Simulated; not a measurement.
AgB2: several calculations on one system

## 1. Relaxation

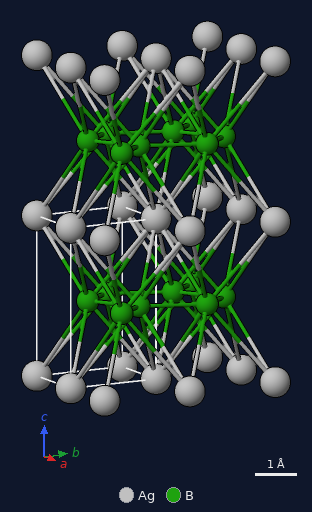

This is the input geometry for a relaxation of a crystal of AgB2 (set up in P6/mmm). A ball-and-stick model of the cell of the calculation, repeated 2 × 2 × 2 with one cell outlined, seen slightly off an axis.

Case: relaxed at -3 GPa.

Level of theory: DFT PBEsol, scalar-relativistic, plane waves, PAW.

The input:
```yaml
crystal:
  lattice:
    - [3.0347694549, 0.0, 0.0]
    - [-1.5173847275, 2.6281874426, 0.0]
    - [0.0, 0.0, 3.9862991564]
  atoms:
    - { symbol: Ag, position: [0.0, 0.0, 0.0] }
    - { symbol: B, position: [0.3333333333, 0.6666666667, 0.5] }
    - { symbol: B, position: [0.6666666667, 0.3333333333, 0.5] }
basis:
  ecutwfc: 420
kpoints:
  mp_grid: { grid: [18, 18, 10] }
hamiltonian:
  xc: pbesol
scf:
  occupations: { method: gaussian, width: 0.1 }
output:
  forces: true
  stress: true
  eigenvalues: true
relax:
  adjacent_minimum: "off"
  f_tol: 0.008
  max_steps: 50
  cell: { stress_tol: 0.08, p_target: -3.0 }
```

Command:
```bash
dft run input.yaml --threads 1 --pin off --max-ram 2560MiB --backend cpu --events-out ev --progress --plain --runs-dir out
```

Predict the outcome.

Over 2 accepted moves (3 points after the start) the energy falls by 2.4 meV per atom. With the target pressure of -3 GPa, the enthalpy E + pV changes by −0.7 meV per atom. All forces vanish by symmetry, so only the cell relaxes. Pressure: −4.57 GPa at the start and −2.99 GPa at the end. At 1 point the geometry stayed and the basis and grid were re-selected for the new cell (energy shift of 0.1 meV per atom at most each time). No atom moves by more than 0.005 Å relative to the cell. The volume changes by −0.9 %, with a = b 3.035 → 3.020 Å (−0.5 %), c 3.986 → 3.990 Å (+0.1 %). Among the contacts that change: B2–B3 1.752 → 1.744 Å, Ag1–B2 2.654 → 2.650 Å. The space group stays P6/mmm (No. 191). The run took 25 s on 1 thread of Arm Neoverse V2, on a shared host, peak memory 0.38 GiB.

## 2. Relaxation

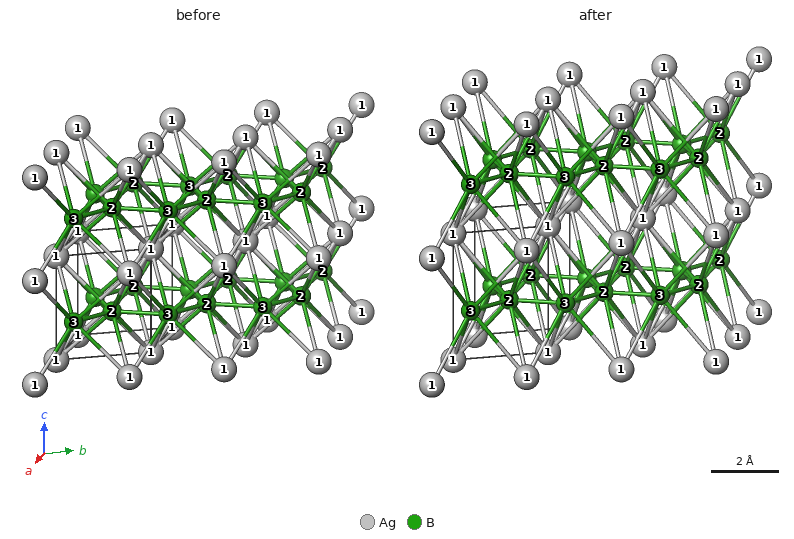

The structure of solid AgB$_{2}$ (set up in P6/mmm) (coarse preliminary run) before (left) and after (right) a relaxation, at one scale.

The picture is a ball-and-stick view of the cell of the calculation, repeated 2 × 3 × 2 with one cell outlined, seen slightly off an axis.

All numbers below come from DFT PBEsol, scalar-relativistic, plane waves, PAW. Set-up: plane-wave cutoff 420 eV; k-point mesh 6 × 6 × 6; occupations gaussian; smearing width 0.1 eV; no spin polarisation; cell and atoms relaxed; force threshold 0.05 eV/Å; at most 80 steps.

> What changed between the two?

Over 7 accepted moves (9 points after the start) the energy falls by 1.049 eV per cell of the calculation. All forces vanish by symmetry, so only the cell relaxes. The pressure goes from 47.79 to 0.01 GPa. At 2 points the geometry stayed and the basis and grid were re-selected for the new cell (energy shift of 34.0 meV per cell of the calculation at most each time). No atom moves by more than 0.005 Å relative to the cell. Cell: a = b 3.000 → 3.006 Å (+0.2 %), c 3.240 → 3.954 Å (+22.0 %). Volume +22.5 %. Among the contacts that change: Ag1–B2 2.372 → 2.631 Å. The space group stays P6/mmm (No. 191).

## 3. A change

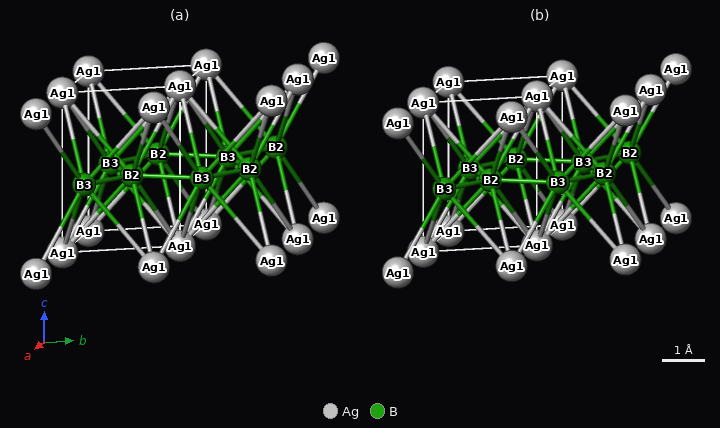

Left: a crystal of AgB2 (set up in P6/mmm). Right: the same structure after one change, at the same scale. A ball-and-stick model of the cell of the calculation, repeated 2 × 2 × 1 with one cell outlined, seen slightly off an axis.

All numbers below come from DFT PBEsol, scalar-relativistic, plane waves, PAW. Settings: plane-wave cutoff 420 eV; occupations gaussian; smearing width 0.1 eV; no spin polarisation. The k-mesh is chosen for each cell (18×18×10, 18×18×12).

The crystal is put under a hydrostatic pressure of 30 GPa. Cell and atoms are relaxed at that pressure.

> And its effect?

Energy change: +109 meV per atom. (The two runs use different k-meshes.) The pressure goes from 0.0 to 30.0 GPa. Cell: a = b 3.006 → 2.906 Å (−3.3 %), c 3.948 → 3.684 Å (−6.7 %). Volume −12.8 %. No atom moves by more than 0.005 Å relative to the cell. Among the bonded contacts that change: Ag–B 2.629 → 2.491 Å, B–B 1.736 → 1.678 Å. The space group stays P6/mmm (No. 191).
